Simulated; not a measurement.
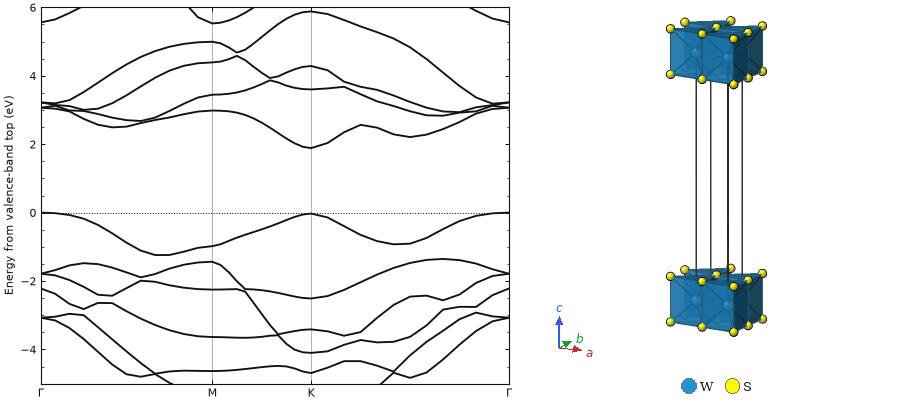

Band structure, beside the structure. Energies are counted from the top of the valence band.

Calculation on a single 1H layer of WS₂, 3 atoms in the cell.

Level of theory: r2SCAN, all-electron LAPW, no spin polarisation, no spin-orbit coupling, 10×10×2 k mesh, Fermi-Dirac smearing of 0.05 eV.

Question: Read off the fundamental gap and say whether it is direct.

Answer: The material is gapped. The gap along this path is 1.89 eV, from the valence-band top at Γ to the conduction-band bottom at K; the smallest direct gap, at K, is only slightly larger at 1.91 eV. At K the top valence band lies only 0.03 eV lower.

Question: How much do the top valence band and the lowest conduction band disperse along the path?

Answer: The top valence band spans 1.2 eV and the lowest conduction band 1.2 eV.

Spin-orbit coupling is left out, which matters for W. The measured monolayer has a direct gap at K; the cell width and spin-orbit coupling decide how near Γ comes to the top. LDA, GGA and most meta-GGA functionals understate gaps.

Cost: a run of the r2SCAN band structure behind this (3 atoms in its input) took 60 s of wall time on 2 threads of Arm Neoverse V2, with a peak memory of 0.54 GiB. Command: `dft run input.yaml --threads 2 --pin off --max-ram 8192MiB --backend cpu --events-out ev --progress --plain --runs-dir out`. The host was shared, and the program was a development build.
